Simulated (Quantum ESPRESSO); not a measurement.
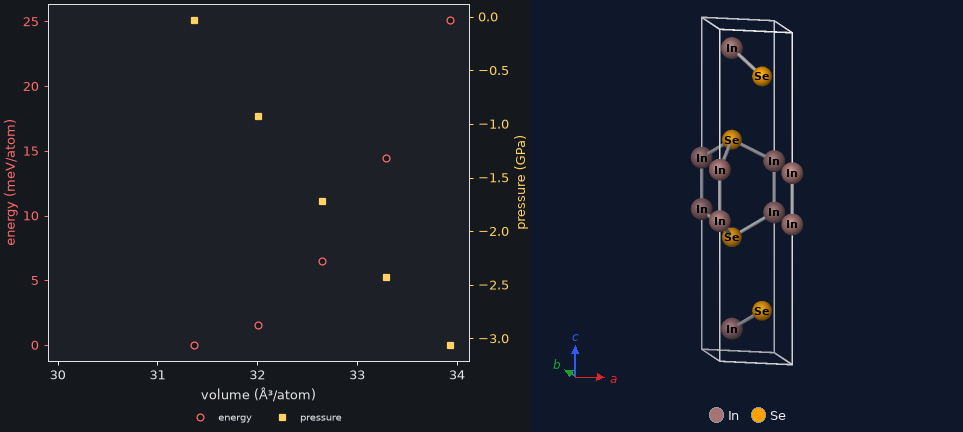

The figure shows the energy and pressure against volume for InSe, space group P-6m2 (No. 187). The conventional cell is drawn beside the plot.

Cell as given: a = 4.047 Å, b = 4.047 Å, c = 18.052 Å, α = 90.00°, β = 90.00°, γ = 120.00°; 8 atoms.

Method: plane-wave DFT, no spin polarisation; energies at scaled volumes of the given cell, shape and fractions fixed, counted from the fit's minimum, third-order Birch-Murnaghan fit (Quantum ESPRESSO 7.5). Level: PBEsol.

k mesh 8×8×2; occupations Fermi–Dirac; smearing width 0.05 eV; potentials GBRV 1.5 PBEsol; wave cutoff 761.9 eV; density cutoff 6095 eV.

The points at volume 30.09 Å³/atom and 30.73 Å³/atom are left out of the plot. What values does the calculation give there?

| volume (Å³/atom) | energy (meV/atom) | pressure (GPa) |
| --- | --- | --- |
| 30.09 | 8.79 | 2.11 |
| 30.73 | 2.26 | 0.97 |

Note: the atomic fractions, and in a volume scan the shape, are frozen while scaling, which makes layered, chain and framework solids too stiff.

Timing: the PBEsol equation of state behind this (8 atoms in its input) needed 23 min on 2 MPI ranks of Arm Neoverse V2. Launch command: `OMP_NUM_THREADS=1 mpirun -n 2 pw.x -nk 2 -in pw.in > pw.out`. The host was shared with other jobs, which can slow a run.
